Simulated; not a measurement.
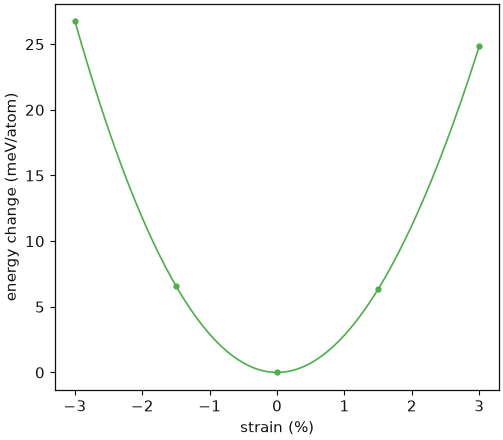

The picture above shows the energy change against strain for AlGa₃N₄, space group Pm (No. 6).

Starting cell:
```xyz
8
Lattice="5.1389 0.0000 0.0000 0.0000 3.1634 0.0000 -0.0037 0.0000 5.4770" Properties=species:S:1:pos:R:3 pbc="T T T"
Al    0.0005    1.5817    3.6548
Ga    2.5640    1.5817    1.8351
Ga    2.5626    0.0000    4.5539
Ga    5.1376    0.0000    0.9102
N     0.6124    1.5817    1.8655
N     0.5999    0.0000    4.5236
N     3.1868    0.0000    0.9102
N     3.2441    1.5817    3.6546
```

Method: energy, stress and cell of a relaxed crystal along a series of strains, atoms and what the cell freedom names relaxed within the symmetry; plane waves with PAW datasets, Γ-centred k mesh; energies extrapolated to zero smearing. Level: r2SCAN, no spin polarisation.

```tsv
setting	value
wave cutoff	500 eV
k mesh	6×8×4
occupations	Gaussian
smearing width	0.02 eV
strain kind	biaxial in the ab plane
cell freedom	length and tilt of c free
```

From this curve and the settings, what does the calculation give for the band gap, volume change and c/a at the same points?

The band gap stays open and runs from 3.067 eV at strain −3.0 % to 2.372 eV at 3.0 %. The volume change rises from −4.03 % at strain −3.0 % to 4.25 % at 3.0 %. The c/a falls from 1.1207 at strain −3.0 % to 1.0168 at 3.0 %.

```tsv
strain (%)	band gap (eV)	volume change (%)	c/a
-3.0	3.067	-4.03	1.1207
-1.5	2.993	-2.04	1.0924
0.0	2.886	0.00	1.0658
1.5	2.648	2.10	1.0406
3.0	2.372	4.25	1.0168
```

Wall time of the runs with 8 atoms in the input: r2SCAN single point, 22 s; r2SCAN cell relaxation (4 runs), 98 s to 2.7 min each. They ran on 2 threads of Intel Xeon Platinum 8375C (Ice Lake). Launch command: `dft run input.yaml --threads 2 --pin off --max-ram 5120MiB --backend cpu --events-out ev --progress --plain --runs-dir out`. The times give a sense of scale, and aren't a controlled comparison. The hosts were shared, and the program was a development build.
